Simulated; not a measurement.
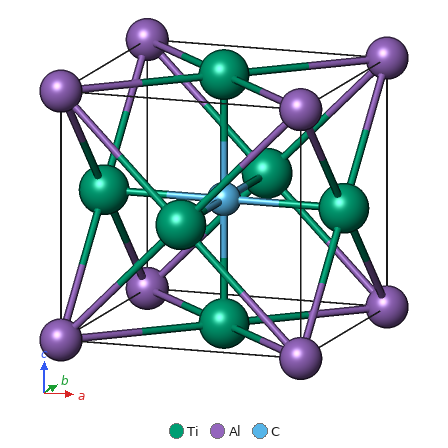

System: Ti₃AlC, space group Pm-3m (No. 221). The picture shows the conventional cell.

The given structure:
```
Ti Al C
1.0
     4.17133    0.00000    0.00000
     0.00000    4.17133    0.00000
     0.00000    0.00000    4.17133
Ti Al C
3 1 1
Cartesian
  2.0857 2.0857 0.0000
  2.0857 0.0000 2.0857
  0.0000 2.0857 2.0857
  0.0000 0.0000 0.0000
  2.0857 2.0857 2.0857
```

Calculation: harmonic phonon frequencies at the zone centre with atoms at rest in the given cell, without the long-range term of polar modes, the three translations left out, imaginary frequencies are negative; plane waves with PAW datasets, Γ-centred k mesh. Level: PBEsol, no spin polarisation.

- wave cutoff: 420 eV
- k mesh: 8×8×8
- occupations: Fermi–Dirac
- smearing width: 0.15 eV
- volume relative to the relaxed cell: 1.02
- phonon method: linear response

What does the calculation give for the zone-centre optical phonon frequencies (the three acoustic modes are left out)?

No frequency is imaginary, so the structure is stable to these displacements (zone-boundary modes weren't tested here). The highest mode lies at 681.6 cm⁻¹. The optical modes lie at 226.6 (×3), 252.7 (×3), 256.9 (×3), 681.6 (×3) cm⁻¹.

| frequency (cm⁻¹) |
| --- |
| 226.6 |
| 226.6 |
| 226.6 |
| 252.7 |
| 252.7 |
| 252.7 |
| 256.9 |
| 256.9 |
| 256.9 |
| 681.6 |
| 681.6 |
| 681.6 |

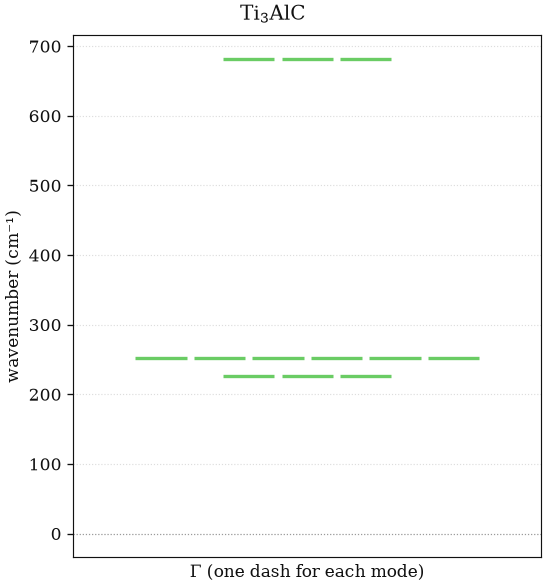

Limits of the calculation: metal sensitive to the k mesh.

Run time: the PBEsol phonon run behind this took 33 s on 2 threads of Intel Xeon 6975P-C (Granite Rapids), with a peak memory of 1.2 GiB. The command was `dft run input.yaml --threads 2 --pin off --max-ram 7168MiB --backend cpu --events-out ev --progress --plain --runs-dir out`. The host was shared, and the program was a development build.
